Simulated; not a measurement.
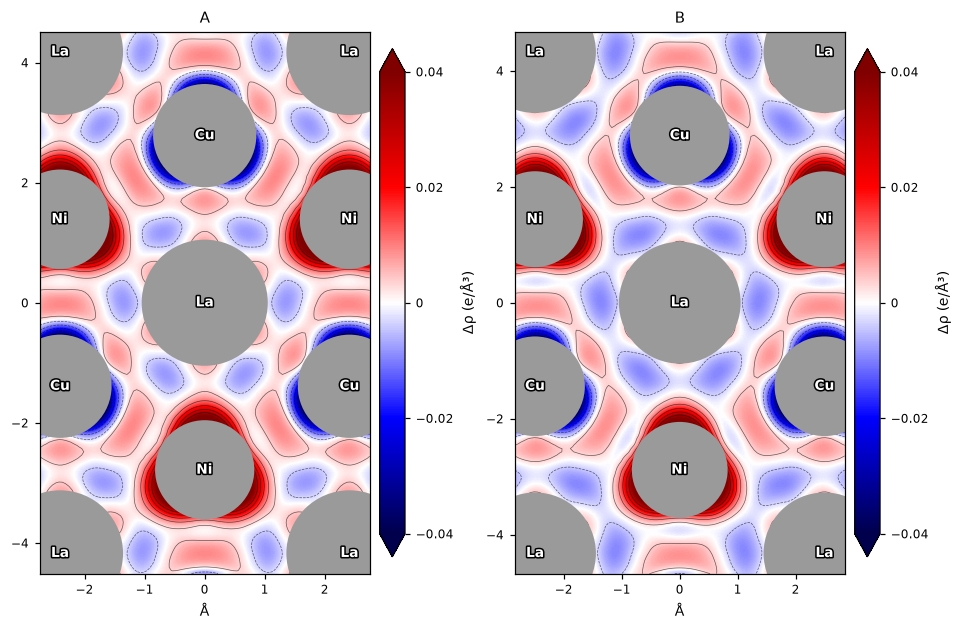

LaCuNi$_{4}$: deformation density on the (001) plane of the conventional cell at two volumes, with the same fractional coordinates and one colour scale. Grey discs cover the cores. Panel A has 90 % of the volume of panel B.

Space group P-6m2; spin-polarised. r2SCAN tends to overestimate the moments of metals. The cell comes from a database of computed structures, not from a measurement.

These are results of DFT r2SCAN, scalar-relativistic, plane waves, PAW, not measurements.

How do bonds, bonding charge and pressure respond to this change of volume?

Answer. From B to A, La–Ni goes from 2.88 to 2.78 Å, and Δρ at its midpoint from −0.002 to +0.002 e/Å³.
The pressure is 0 GPa in B and 19 GPa in A.
The rearranged charge is 0.14 e an atom in B and 0.14 e in A.
The net moment is 1.04 μB a cell in B and 0.90 μB in A.

Run times: 7.6 min (base cell) and 6.3 min (scaled cell), on 2 threads of Arm Neoverse N1, with other jobs on the host.
